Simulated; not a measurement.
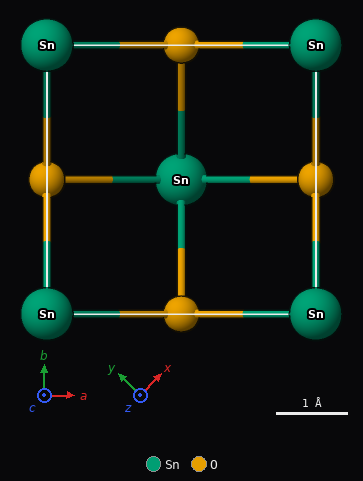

Energy scan for a crystal of SnO (Cmce), in which the cell is strained along x and oppositely along y, with the atoms kept at their fractional coordinates. x, y and z are the Cartesian axes of the input. The picture shows the reference cell. Style: ball-and-stick. Shown: the cell of the calculation, along the c axis.

These are results of DFT PBEsol, scalar-relativistic, plane waves, PAW, not measurements. Settings: plane-wave cutoff 420 eV; k-point mesh 10 × 10 × 4; occupations gaussian; smearing width 0.15 eV; no spin polarisation. Energies (free energies at the smearing named) are counted from the relaxed crystal.

```
Sn O
1.0
     2.69046   -2.69048    0.00000
     2.69046    2.69048    0.00000
     0.00000    0.00000    9.49482
Sn O
4 4
Cartesian
  2.6905 -2.6861 9.4935
  2.6905 2.6861 4.7461
  2.6905 -0.0043 2.4415
  2.6905 0.0043 7.1889
  1.3452 1.3410 3.5938
  4.0357 -1.3410 8.3412
  4.0357 1.3410 3.5938
  1.3452 -1.3410 8.3412
```

Give the energy at each point (the strain: −0.0200, −0.0150, −0.0100, −0.0050, 0.0000, 0.0050, 0.0100, 0.0150, 0.0175, 0.0200).

```csv
strain,E − E(ref) (meV/atom)
−0.0200,7.33
−0.0150,4.12
−0.0100,1.83
−0.0050,0.44
0.0000,0.00
0.0050,0.44
0.0100,1.83
0.0150,4.11
0.0175,5.61
0.0200,7.32
```

The lowest computed point lies at the strain 0.00 (0.00 meV/atom). At the ends of the scan the energy is 7.33 meV/atom (−0.02) and 7.32 meV/atom (0.02). The curvature at zero strain, (1/V) d²E/dε², is about 340 GPa; it is C₁₁ + C₂₂ − 2C₁₂ with clamped ions. The distortion keeps the space group Cmce. At the strain −0.02 the cell of the drawing goes a 3.805 → 3.806 Å, b 3.805 → 3.806 Å, γ 90.0° → 92.3°.

Limits of the set-up: without a dispersion correction the spacing of layers or molecules that only dispersion holds together is unreliable.

Cost: 10 of the runs behind this (PBEsol single point; inputs of 8 atoms) needed 42 to 64 s of wall time each (median 46 s), on 2 threads of AMD EPYC (Zen 3) or Intel Xeon at 2.5 GHz (Skylake/Cascade Lake). Launch command: `dft run input.yaml --threads 2 --pin off --max-ram 5120MiB --backend cpu --events-out ev --progress --plain --runs-dir out`. The hosts were shared, so the times are rough. The program was a development build.
